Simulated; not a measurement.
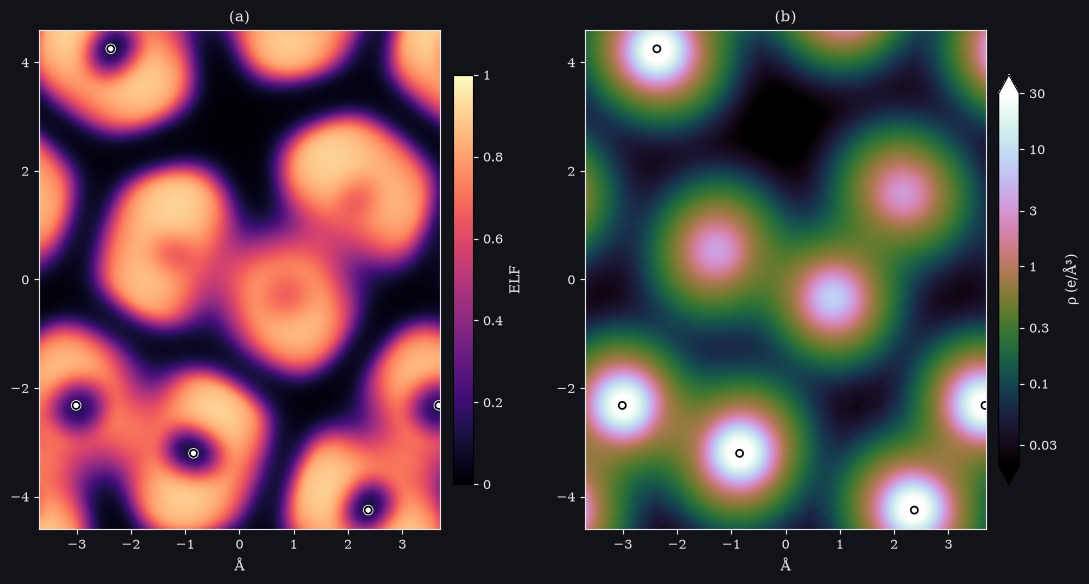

Se. (a) electron localisation function; (b) valence pseudo-density on the (110) plane of the conventional cell. Circles mark the nuclei in the plane (Se).

Space group P-1; changed on purpose from its base cell (equal xy, yz and zx shear strains of +3 %, PAW files); not relaxed (largest force 0.6 eV/Å).

The calculation used an electronic-structure code, DFT, PBEsol, PAW with the program's default frozen-core files, scalar-relativistic.

The density is the valence pseudo-density of a PAW calculation; it isn't the true density close to the nuclei.

```
Se
1.0
     0.06643    0.06643    4.42899
     5.60966   -3.21686   -1.44031
     0.07625    6.53771   -1.37793
Se
6
Direct
  0.28066 0.11815 0.36248
  0.91818 0.63752 0.75567
  0.16251 0.24433 0.88185
  0.71934 0.88185 0.63752
  0.08182 0.36248 0.24433
  0.83749 0.75567 0.11815
```

### What do the fields say about this system?

Atoms in the plane: Se.
Atoms just off the plane (Se, 0.5 Å away) can leave unmarked features too.
Se–Se (2.33 Å): ρ is about 0.7 e/Å³ halfway; the ELF peaks at about 0.70 between the atoms.
Between the atoms the lowest density in this plane is 0.01 e/Å³.
The ELF also peaks beside Se, away from the bonds: lone-pair regions.

Run time: the run behind this (6 atoms in its input) took 36 s of wall time on 2 threads of Arm Neoverse V2, with a peak memory of 0.94 GiB. Launch command: `dft run input.yaml --threads 2 --pin off --max-ram 8192MiB --backend cpu --events-out ev --progress --plain --runs-dir out`. The host was shared, and the program was a development build.
